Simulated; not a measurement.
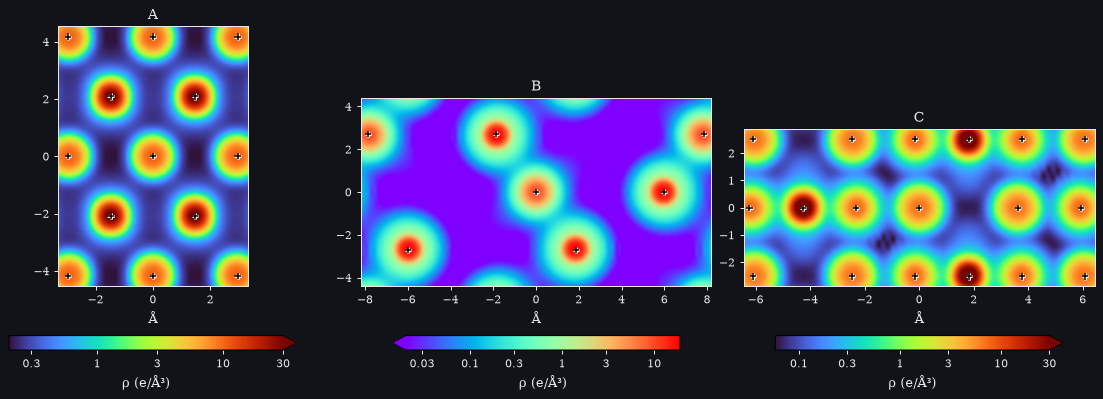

The valence charge density (pseudo) of 3 systems, each on a plane through atoms (crosses mark nuclei in the plane).

Method: DFT PBE, scalar-relativistic, plane waves, PAW.

System 1: Ca2CuO3, the (11̄0) plane of the conventional cell. Space group Immm; started from the Ca2CuO3 prototype; the program warned that a starting moment wasn't kept; spin-polarised, but the moments vanished.

System 2: TiFe, the (11̄0) plane of the calculation cell. Space group Pm-3m; started from the TiFe prototype; the program warned that a starting moment wasn't kept; spin-polarised, but the moments vanished.

System 3: PbI2, the (110) plane of the conventional cell. Space group P6₃mc; started from the PbI2 prototype.

```yaml
crystal:
  lattice:
    - [4.67385, 0.00000, 0.00000]
    - [-2.33693, 4.04768, 0.00000]
    - [0.00000, 0.00000, 15.71363]
  atoms:
    - { symbol: Pb, position: [0.33333, 0.66667, 0.00000] }
    - { symbol: Pb, position: [0.66667, 0.33333, 0.50000] }
    - { symbol: I, position: [0.33333, 0.66667, 0.38166] }
    - { symbol: I, position: [0.66667, 0.33333, 0.88166] }
    - { symbol: I, position: [0.00000, 0.00000, 0.61833] }
    - { symbol: I, position: [0.00000, 0.00000, 0.11833] }
```

**Which map belongs to which system?**

Panel A is system 2, TiFe: the plane holds Ti and Fe. Ti–Fe (2.56 Å): ρ is about 0.31 e/Å³ halfway. Panel B is system 3, PbI2: the plane holds Pb and I. Pb–I (3.28 Å): the density is about 0.19 e/Å³ at the midpoint. Panel C is system 1, Ca2CuO3: the plane holds Ca, Cu and O. Ca–O (2.32 Å): ρ is about 0.29 e/Å³ halfway.

Time and hardware: 3 timed runs behind this (inputs of 4 to 6 atoms) took 14 s to 1.8 min of wall time each, on 4 threads of Arm Neoverse V2 or Intel Xeon Platinum 8488C (Sapphire Rapids). Launch command: `dft run input.yaml --threads 4 --pin off --max-ram 7168MiB --backend cpu --events-out ev --progress --plain --runs-dir out`. The hosts were shared with other jobs. The program was a development build.
